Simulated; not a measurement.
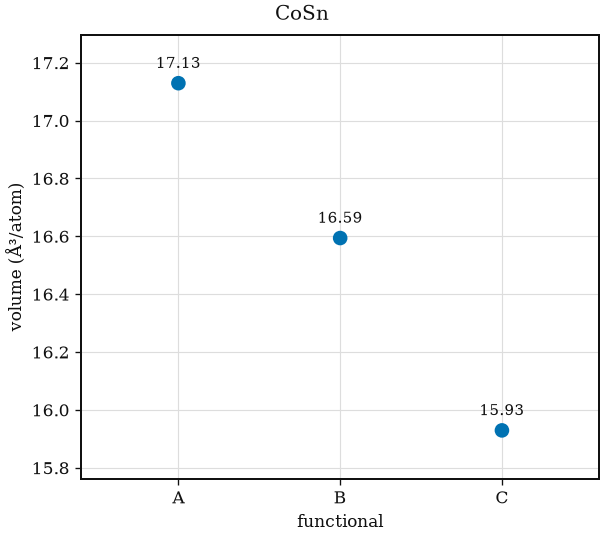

The picture above shows the volume by functional for CoSn, space group P6/mmm (No. 191). The labels are replaced by letters. In alphabetical order the cases are: LDA; PBE; PBE+D3(BJ).

The cell holds 6 atoms.

Method: volume and cell lengths of one structure relaxed by several density functionals; plane waves with PAW datasets, Γ-centred k mesh. All runs: no spin polarisation.

```csv
setting,value
occupations,Gaussian
smearing width,0.1 eV
```

The space group named is that of the starting cell.

### Which letter stands for which functional?

A: PBE (17.1 Å³/atom); B: PBE+D3(BJ) (16.6 Å³/atom); C: LDA (15.9 Å³/atom).

Caveats: no spin polarisation, a magnetic state may lie lower.

Run times: 3 of the runs behind this (inputs of 6 atoms) took 73 s to 1.7 min of wall time each, on 1 to 2 threads of AMD EPYC 7R32 (Zen 2) or Arm Neoverse V2. The hosts were shared, and the program was a development build.
